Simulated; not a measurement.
The compound is SnO₂ (space group P4_2/mnm, No. 136), taken as a calculation's input that goes back to an entry of the Crystallography Open Database (an earlier step may have relaxed or displaced it).

Space group P4_2/mnm (No. 136). a = 4.737 Å, b = 4.737 Å, c = 3.186 Å, α = 90.00°, β = 90.00°, γ = 90.00°

| atom | site | symmetry | x | y | z |
| --- | --- | --- | --- | --- | --- |
| Sn | 2a | m.mm | 0.5000 | 0.5000 | 0.5000 |
| O | 4g | m.2m | 0.8056 | 0.8056 | 0.5000 |

Bonds are taken as O–Sn below 2.3 Å; no other contact counts. Atoms with one bond or none are removed and atoms with two bonds are replaced by edges, until no such atom is left.

What net does this leave?

The result is a binodal (3,6)-connected, three-periodic net: O is a 3-connected node; Sn is a 6-connected node, in the ratio 2:1. It is the rtl net, known from rutile. It is a single net, without interpenetration.

```
node  links  point symbol  coordination sequence
   O      3          4·6²      3 14 19 62 51 144
  Sn      6     4²·6¹⁰·8³      6 10 38 34 102 74
```

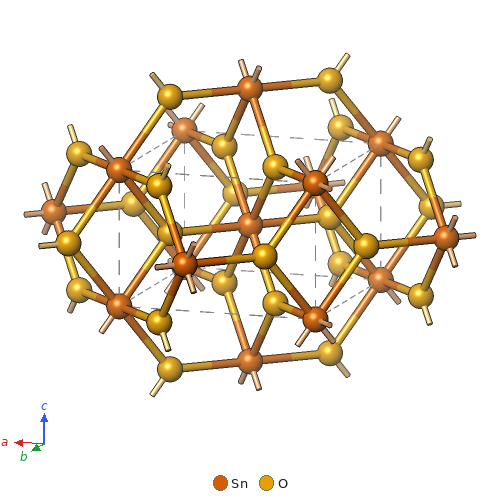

Nodes are coloured by topological kind. Short stubs are edges that leave the cut-out.

The PBE single point behind this (18 atoms in its input) took 2.1 s (wall time) on 4 threads of Intel Xeon 6975P-C (Granite Rapids). Command: `dft run input.yaml --threads 4 --pin off --max-ram 5120MiB --backend cpu --events-out ev --progress --plain --runs-dir out`. The host was shared, and the program was a development build.
